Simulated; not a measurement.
Input of the run:

```yaml
crystal:
  lattice:
    - [4.002394052, 0.0, 0.0]
    - [-2.001197026, 3.466174925, 0.0]
    - [0.0, 0.0, 6.577805]
  atoms:
    - { symbol: As, position: [0.6666666667, 0.3333333333, 0.875317] }
    - { symbol: As, position: [0.3333333333, 0.6666666667, 0.375317] }
    - { symbol: Al, position: [0.6666666667, 0.3333333333, 0.500683] }
    - { symbol: Al, position: [0.3333333333, 0.6666666667, 0.000683] }
kpoints:
  mp_grid: { grid: [8, 8, 4] }
  band_path:
    path:
      - [0.0, 0.0, 0.0]
      - [0.5, 0.0, 0.0]
      - [0.3333333333, 0.3333333333, 0.0]
      - [0.0, 0.0, 0.0]
      - [0.0, 0.0, 0.5]
      - [0.5, 0.0, 0.5]
      - [0.3333333333, 0.3333333333, 0.5]
      - [0.0, 0.0, 0.5]
    npoints: 12
scf:
  occupations: { method: fermi_dirac, width: 0.05 }
hamiltonian:
  xc: lda
  pseudopotentials: { kind: all_electron, lapw: { basis_error: 0.002 } }
output:
  forces: true
  stress: true
  eigenvalues: true
```

System: wurtzite AlAs, space group P6_3mc (No. 186), 4 atoms in the cell.

Level of theory: LDA, all-electron LAPW, no spin polarisation, no spin-orbit coupling, 8×8×4 k mesh, Fermi-Dirac smearing of 0.05 eV.

What will the band structure and density of states look like? The path is Γ–M–K–Γ–A–L–H–A.

The bands leave a gap. The gap along this path is 1.66 eV, from the valence-band top at Γ to the conduction-band bottom at M; the smallest direct gap, at Γ, is only slightly larger at 1.66 eV. At Γ the lowest conduction band lies only 0.01 eV higher. Two bands meet at the valence-band top at Γ: it is doubly degenerate (spin aside). The next level lies only 0.12 eV lower. The top valence band spans 2.5 eV and the lowest conduction band 1.9 eV. The direct gaps are 2.96 eV at A, 1.66 eV at Γ and 2.56 eV at M.

Spin-orbit coupling is left out, which matters for As. LDA, GGA and most meta-GGA functionals understate gaps. The usual form of AlAs is zincblende.

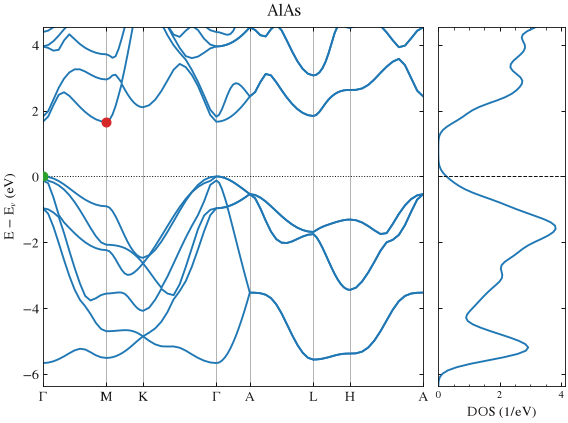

Band structure and density of states. Energies are counted from the top of the valence band. The path runs straight from each named point to the next. The DOS curve is built from the levels of the k mesh with Gaussians 0.55 eV wide, which also blur the band edges; ripples of that width can come from the mesh.

Timing: the LDA band structure behind this (4 atoms in its input) took 38 s of wall time on 2 threads of Arm Neoverse V1, with a peak memory of 0.38 GiB. Launch command: `dft run input.yaml --threads 2 --pin off --max-ram 6144MiB --backend cpu --events-out ev --progress --plain --runs-dir out`. The host was shared, so the time is rough. The program was a development build.
